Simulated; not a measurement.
Single-point calculation, with input and output: Se

System: Se (P3₁21, 3 atoms in the cell).
Method: DFT PBE, scalar-relativistic, plane waves, PAW, no spin polarisation.

The structure derives from an entry of the Crystallography Open Database. Figures and captions count atoms from 1; the log counts them from 0 in places.

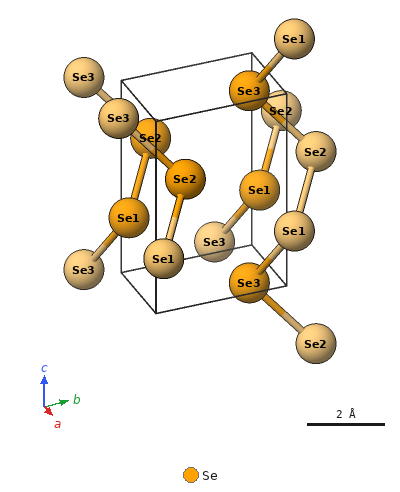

The input geometry (ball-and-stick view of the cell of the calculation, seen slightly off an axis; neighbours outside the cell are drawn fainter; atoms are numbered from 1 in the order of the input).

## Key numbers

```json
{"quantity": "outcome", "value": "converged"}
{"quantity": "space group (tolerance 0.01 Å)", "value": "P3₁21 (152)"}
{"quantity": "electrons treated", "value": "48"}
{"quantity": "free energy", "value": "−16407.1836 eV"}
{"quantity": "Fermi energy", "value": "5.787 eV"}
{"quantity": "gap on the k-point mesh", "value": "0.93 eV"}
{"quantity": "pressure", "value": "−2.72 GPa"}
{"quantity": "largest force (length of the vector)", "value": "0.622 eV/Å"}
{"quantity": "hardware", "value": "1 thread of AMD EPYC (Zen 3), 176 GiB of memory available, shared host"}
{"quantity": "wall time", "value": "60 s"}
{"quantity": "peak memory", "value": "0.45 GiB"}
```

## Input file
```yaml
crystal:
  lattice:
    - [4.5342935495, 0.0, 0.0]
    - [-2.2671467748, 3.9268134021, 0.0]
    - [0.0, 0.0, 5.1443077566]
  atoms:
    - { symbol: Se, position: [0.2254, 0.0, 0.3333333333] }
    - { symbol: Se, position: [0.0, 0.2254, 0.6666666667] }
    - { symbol: Se, position: [0.7746, 0.7746, 0.0] }
basis:
  ecutwfc: 420
  fft_grid_basis: typed
kpoints:
  mp_grid: { grid: [9, 9, 6] }
hamiltonian:
  xc: pbe
scf:
  occupations: { method: gaussian, width: 0.05 }
output:
  forces: true
  stress: true
  eigenvalues: true
  bader: true
  write_density: true
  volumetric_format: npy
  elf: true
```

Command:
```bash
dft run input.yaml --threads 1 --pin off --max-ram 2560MiB --backend cpu --events-out ev --progress --plain --runs-dir out
```

## The program's output
```
Engine: dft, x86_64-unknown-linux-gnu
Pseudopotentials: kind: paw
Pseudopotential: Se, paw, valence charge 16, recommended cutoff 420 eV (normal), Se.paw
Functional definition: PBE
  parameter kappa = 0.804
  parameter beta = 0.06672455060314922
  exchange = pbe_x(kappa = kappa, mu = beta*pi^2/3)
  correlation = pbe_c(beta = beta)
Crystal: 3 atoms, lattice volume = 91.596 Å³
Basis set: ecut = 420 eV, 1823 PW (Γ), exchange–correlation on 64×64×72 points (8 copies of the dense FFT grid, shifted against one another)
Bands: 29, of which v1, the nominal top of the filled ones, is band 24 counted from 1 (23 counted from 0)
Symmetry: 6 space group operations
Space group: P3121 (ITA 152), of the structure as read, at distance tolerance 4.5e-5 Å
k-points: 62 of 486 (time reversal used)
Non-local potential: Se, projectors of the file, l = 0: 2, l = 1: 2, l = 2: 3, l = 3: 1
PAW form: soft (Blöchl's): semilocal exchange-correlation on the pseudo side does not see the compensation charge
PAW one-centre angular grid: Se, 590 points (default); XC on 64 Gauss nodes
Initial density: superposition of atomic densities (neutral atoms: chi_scale 0, normalization atom), corrected by the library's trained network
Initial wavefunctions: pseudopotential atomic-orbital guess
Functional: x = pbe(κ = 0.804, μ = 0.2195149727645171), c = pbe(β = 0.06672455060314922)
SCF iter   1: F=—  HF=-16407.182496 eV  |F-HF|=—  |Δ(HF+E_count)|=         —  Δρ=1.06e-3  dr2=6.84e-4  ethr=1.77e-3  ⟨swp⟩=6.1  Hψ=7578  notcnv=0
preconditioner: auto → Resta (q_TF=auto, 2.450 Å⁻¹)  ε∞=3.7  [insulator: Δε(μ)=0.918 eV  Ē_g=9.968 eV  σ=0.050 eV  W_gap=1.00  n_scr=22 (ndim 8)  ℏωp=16.5 eV  f_vac=0.131  D(μ)=0.00/eV (n_scr^D=0)  ε∞_Penn≈3.7]
SCF iter   2: F=—  HF=-16407.183213 eV  |F-HF|=—  |Δ(HF+E_count)|=   7.17e-4  Δρ=6.56e-4  dr2=2.79e-4  ethr=1.43e-6  ⟨swp⟩=2.0  Hψ=3783  notcnv=0
SCF iter   3: F=—  HF=-16407.183611 eV  |F-HF|=—  |Δ(HF+E_count)|=   3.98e-4  Δρ=2.01e-4  dr2=2.89e-5  ethr=5.82e-7  ⟨swp⟩=2.0  Hψ=3224  notcnv=0
SCF iter   4: F=—  HF=-16407.183641 eV  |F-HF|=—  |Δ(HF+E_count)|=   3.03e-5  Δρ=6.95e-5  dr2=3.87e-6  ethr=6.02e-8  ⟨swp⟩=2.0  Hψ=3207  notcnv=0
SCF iter   5: F=—  HF=-16407.183646 eV  |F-HF|=—  |Δ(HF+E_count)|=   4.05e-6  Δρ=1.82e-5  dr2=4.80e-7  ethr=8.07e-9  ⟨swp⟩=2.0  Hψ=3224  notcnv=0
SCF iter   6: F=-16407.183646 eV  HF=-16407.183646 eV  |F-HF|=9.58e-9  |Δ(HF+E_count)|=   3.07e-7  Δρ=5.56e-6  dr2=3.73e-8  ethr=2.08e-10  ⟨swp⟩=8.3  Hψ=8619  notcnv=0
SCF 1 converged in 6 iterations: F = -16407.183646 eV  dr2 = 3.73e-8
  greatest PAW one-centre occupation: 1.000 electrons in one spin orbital (limit 2), on the Se atom at site 0 (counted from 0), in its partial waves of l = 2
SCF converged after 6 iterations
Free energy (F): -16407.183646 eV
Harris-Foulkes:  -16407.183646 eV  (|F-HF|=9.58e-9)
Internal energy: -16407.183646 eV  (E = F + TS)
E sigma→0 (E₀):  -16407.183646 eV
Fermi energy:    5.787115 eV
--- Per-component energies (eV) ---
  E_band       = -1286.565221
  E_kinetic    = 347.779874
  E_local      = -8045.840413  (includes V_loc(G=0)·N_el)
  E_nonlocal   = -1783.022588
  E_hartree    = 3916.118998
  E_xc         = -308.898353
  E_vxc        = -289.398992  (∫ρ·V_xc dr)
  E_paw        = -5736.419741  (= ΣΔE_a)
  E_vpaw       = 651.670318  (= ΣTr[D̂ρ^β])
  E_aug_tail   = -0.001749  (compensation charges beyond the density's cutoff)
  E_ewald      = -4796.899675
  E_smearing   = -0.000000  (= −TS)
  E_closure    = -0.000000  (closes the sum)
  Σ components = -16407.183646   (vs F -16407.183646, Δ=0.00e0)
--- Forces (eV/Å), atoms counted from 1 ---
  atom   1  Se    -0.62248838    -0.00000000    -0.00000000
  atom   2  Se     0.31124419    -0.53909075    -0.00000000
  atom   3  Se     0.31124419     0.53909075     0.00000000
  max |Σ_I F_I| component: 1.11e-16 eV/Å
--- Stress (GPa, compression-positive) ---
       -2.273943       0.000000      -0.000000
        0.000000      -2.273943      -0.000000
       -0.000000      -0.000000      -3.619522
  P = ⅓ Tr σ = -2.7225 GPa (-27.225 kbar)
--- Band table (eV; the first three rows and the last of 62) ---
  k-point 0: bands = ["-42.7072", "-42.7072", "-42.6824", "-42.6786", "-42.6786", "-42.6451", "-42.4927", "-42.4890", "-42.4890", "-42.4487", "-42.4487", "-42.4463", "-42.4091", "-42.3909", "-42.3909", "-9.6224", "-6.1262", "-6.1262", "1.8407", "1.8407", "2.0972", "3.7074", "3.7074", "5.0620", "7.0621", "7.0621", "7.4432", "11.2799", "12.0989"]
  k-point 1: bands = ["-42.7144", "-42.6990", "-42.6829", "-42.6810", "-42.6748", "-42.6472", "-42.4926", "-42.4900", "-42.4881", "-42.4493", "-42.4480", "-42.4464", "-42.4081", "-42.3941", "-42.3885", "-9.5078", "-7.0385", "-5.2684", "1.5203", "2.0737", "2.1500", "3.7222", "3.9245", "4.8922", "6.9100", "6.9185", "7.2232", "11.8397", "12.2810"]
  k-point 2: bands = ["-42.7192", "-42.6919", "-42.6843", "-42.6824", "-42.6689", "-42.6530", "-42.4922", "-42.4909", "-42.4875", "-42.4497", "-42.4475", "-42.4466", "-42.4056", "-42.3979", "-42.3871", "-9.1688", "-7.8951", "-4.6217", "1.1937", "2.2451", "2.2660", "3.8836", "4.2717", "4.5018", "6.6355", "6.7035", "6.8397", "12.1364", "12.6696"]
  k-point 61: bands = ["-42.7209", "-42.6869", "-42.6869", "-42.6828", "-42.6610", "-42.6610", "-42.4917", "-42.4917", "-42.4871", "-42.4501", "-42.4468", "-42.4468", "-42.4025", "-42.4025", "-42.3857", "-8.2997", "-8.2997", "-5.2000", "0.3329", "1.0551", "1.0551", "4.5695", "5.1500", "5.1500", "6.2503", "7.8405", "7.8405", "12.1723", "13.4111"]
--- Bader charges: 3 sites ---
  site symbol  charge [e]  shift [e]
     0     Se      0.0000     0.0000
     1     Se      0.0000     0.0000
     2     Se      0.0000     0.0000
  estimated error of the sums over rays = 1.9e-4 e
```

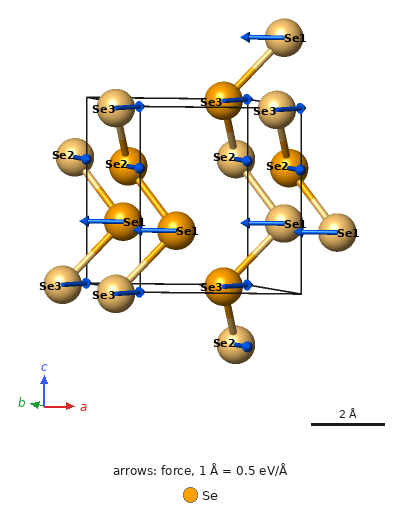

Forces on the atoms as blue arrows (ball-and-stick view of the cell of the calculation, seen at an oblique angle; neighbours outside the cell are drawn fainter; atoms are numbered from 1 in the order of the input). The largest act on all 3 Se atoms (0.62 eV/Å). The geometry is not a stationary point of this energy.

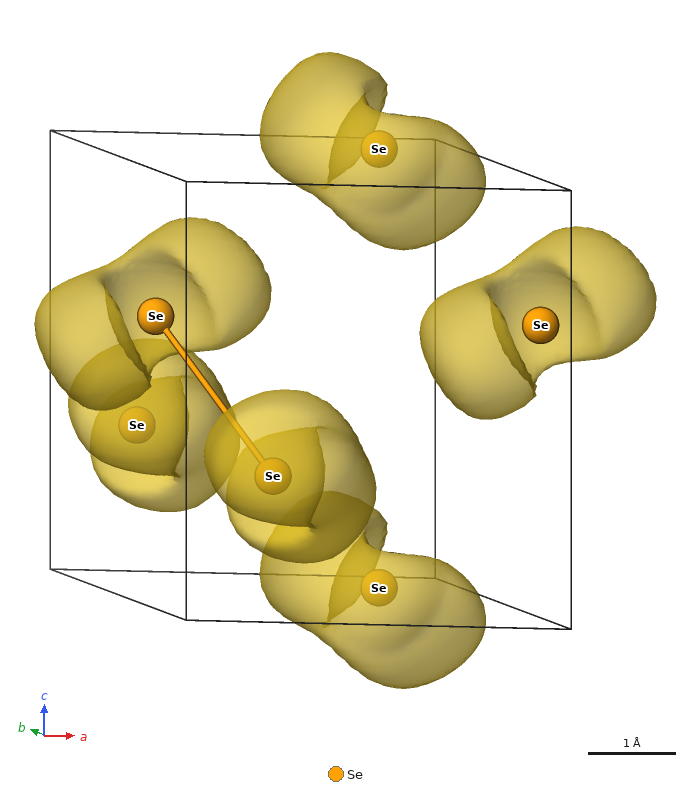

Isosurface of the ELF at 0.75 (yellow), seen slightly off an axis. Only the valence region is drawn (cores and ρ < 0.01 e/Å³ removed). Sticks mark near contacts. The outline is the cell set on symmetry axes. Values along some short contacts: Se–Se (2.46 Å): the ELF peaks at about 0.70 between the atoms. The fields are those of the smooth PAW valence density.

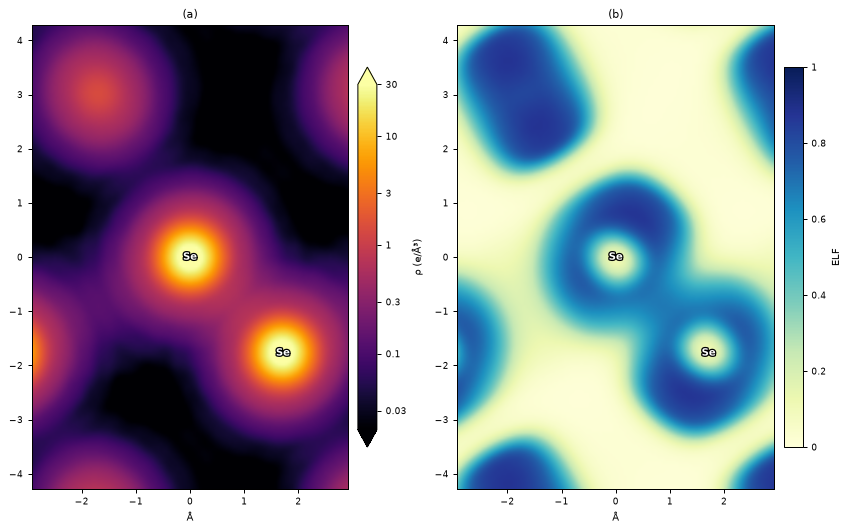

(a) valence charge density (pseudo); (b) electron localisation function on the (110) plane of the conventional cell. Atoms in the plane: Se. Se–Se (2.46 Å): ρ at the midpoint is about 0.56 e/Å³; the ELF peaks at about 0.70 between the atoms. Away from the nuclei the density in this plane falls to 0.007 e/Å³ at its lowest.
